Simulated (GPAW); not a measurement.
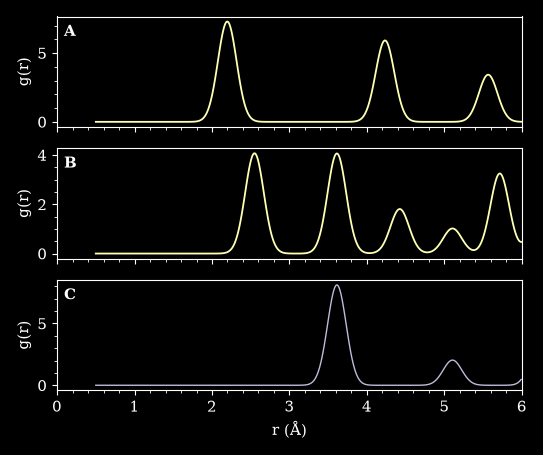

Partial pair correlation functions g(r) computed from the static structure of HfO₂, each distance broadened by a Gaussian of σ = 0.12 Å. It is based on an entry of the Crystallography Open Database, as set up for an electronic-structure calculation.

```xyz
12
Lattice="5.1150 0.0000 0.0000 0.0000 5.1150 0.0000 0.0000 0.0000 5.1150" Properties=species:S:1:pos:R:3 pbc="T T T"
Hf    0.0000    0.0000    0.0000
O     1.2788    1.2788    3.8363
O     1.2788    3.8363    3.8363
Hf    0.0000    2.5575    2.5575
O     1.2788    3.8363    1.2788
O     1.2788    1.2788    1.2788
Hf    2.5575    0.0000    2.5575
O     3.8363    1.2788    1.2788
O     3.8363    3.8363    1.2788
Hf    2.5575    2.5575    0.0000
O     3.8363    3.8363    3.8363
O     3.8363    1.2788    3.8363
```

**Assign each lettered curve to its atom pair.**

panel A is Hf–O (first distance 2.21 Å); panel B is O–O (first distance 2.56 Å); panel C is Hf–Hf (first distance 3.62 Å).

**Give the first two coordination shells of each pair (distances closer than 0.12 Å counted as one shell; neighbours averaged over all atoms of the first element).**

| pair | first shell (Å) | neighbours in it | second shell (Å) | neighbours in the second |
| --- | --- | --- | --- | --- |
| Hf–O | 2.21 | 8 O per Hf | 4.24 | 24 |
| O–O | 2.56 | 6 O per O | 3.62 | 12 |
| Hf–Hf | 3.62 | 12 Hf per Hf | 5.12 | 6 |

Timing: a run of the PBE single point behind this (3 atoms in its input) took 15 s on one thread of AMD EPYC 9R45 (Zen 5). The host was shared with other jobs.
